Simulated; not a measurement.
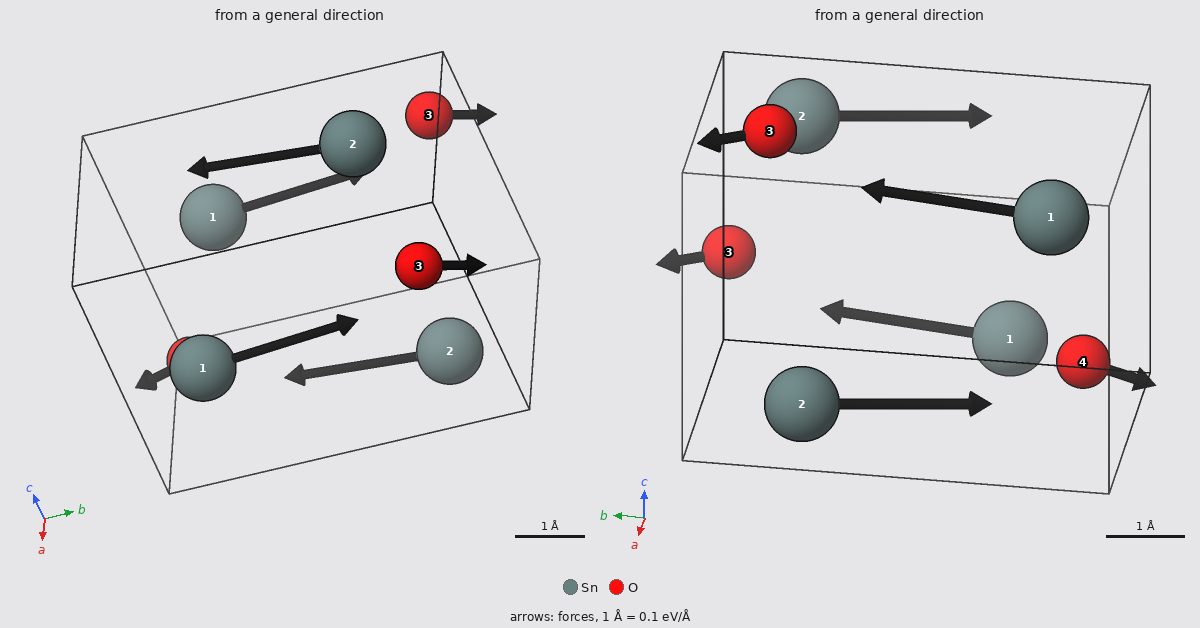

Spheres-only drawing of the structure, looking from two general directions. The edges of the simulation cell are marked. The arrows are the computed forces on the atoms.

System: SnO. Run with DFT PBEsol+D3(BJ), scalar-relativistic, plane waves, PAW and these settings: wavefunction cutoff 420 eV, 8×6×6 k-mesh, Gaussian smearing of 0.05 eV, no spin polarisation.

Q: Is this an equilibrium geometry?

A: No. The atoms still feel forces of up to about 0.2 eV/Å, far above a usual threshold of 0.01 to 0.03 eV/Å.

Q: Which atom feels the largest force?

A: Sn1 and Sn2, about 0.2 eV/Å.

Q: State the average force for each kind of atom.

A: Mean magnitudes: about Sn 0.2 eV/Å, O 0.067 eV/Å.

The structure comes from a structure listed in the Materials Project. The cell was then strained or its atoms displaced on purpose. The program was used for an electronic-structure calculation on it.

Time and hardware: the PBEsol+D3(BJ) single point behind this (4 atoms in its input) took 20 s on one thread of Intel Xeon at 2.5 GHz (Skylake/Cascade Lake), with a peak memory of 0.4 GiB. The host was shared, and the program was a development build.
